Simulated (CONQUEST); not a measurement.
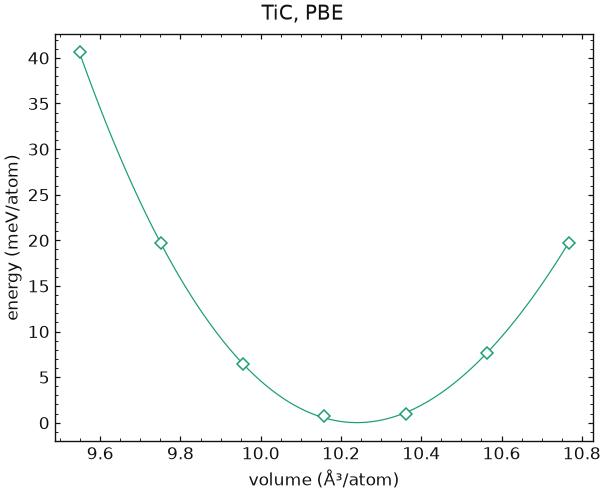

The picture above shows the energy against volume for TiC, space group Fm-3m (No. 225).

Starting cell:
```cif
data_structure
_symmetry_space_group_name_H-M 'P 1'
_symmetry_Int_Tables_number 1
_cell_length_a 3.0628
_cell_length_b 3.0628
_cell_length_c 4.3314
_cell_angle_alpha 90.000
_cell_angle_beta 90.000
_cell_angle_gamma 90.000
_cell_volume 40.63
loop_
_atom_site_label
_atom_site_type_symbol
_atom_site_fract_x
_atom_site_fract_y
_atom_site_fract_z
_atom_site_occupancy
Ti1 Ti 0.00000 0.00000 0.00000 1
Ti2 Ti 0.50000 0.50000 0.50000 1
C1 C 0.00000 0.00000 0.50000 1
C2 C 0.50000 0.50000 0.00000 1
```

Computed with CONQUEST 1.3: DFT in numerical atomic orbitals with pseudopotentials, no spin polarisation; energies at scaled volumes of the given cell, shape and fractions fixed, counted from the fit's minimum, third-order Birch-Murnaghan fit. Level: PBE.

k mesh 6×6×5; occupations Fermi–Dirac; smearing width 0.05 eV; potentials PseudoDojo NC PBE; program settings basis DZP, grid points 32,32,48.

This calculation gives: equilibrium volume 10.24 Å³/atom and bulk modulus 251 GPa.

Now Ti is replaced by Nb on all its sites, which gives NbC in the same structure. Predict the effect.

The equilibrium volume rises from 10.24 to 11.38 Å³/atom (+11 %) and the bulk modulus rises from 251 to 298 GPa (+19 %).

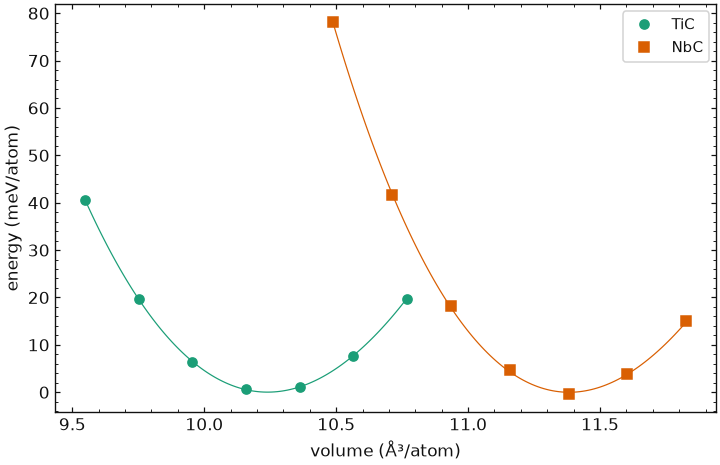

The two results together.

V0 and the bulk modulus come from third-order Birch–Murnaghan fits.

Timing: of two timed runs behind this (PBE equation of state), the shorter needed 17 min of wall time and the longer 40 min, on one thread of Intel Xeon Platinum 8259CL (Skylake/Cascade Lake) or Intel Xeon Platinum 8559C (Emerald Rapids). The hosts were shared, so the times are rough.
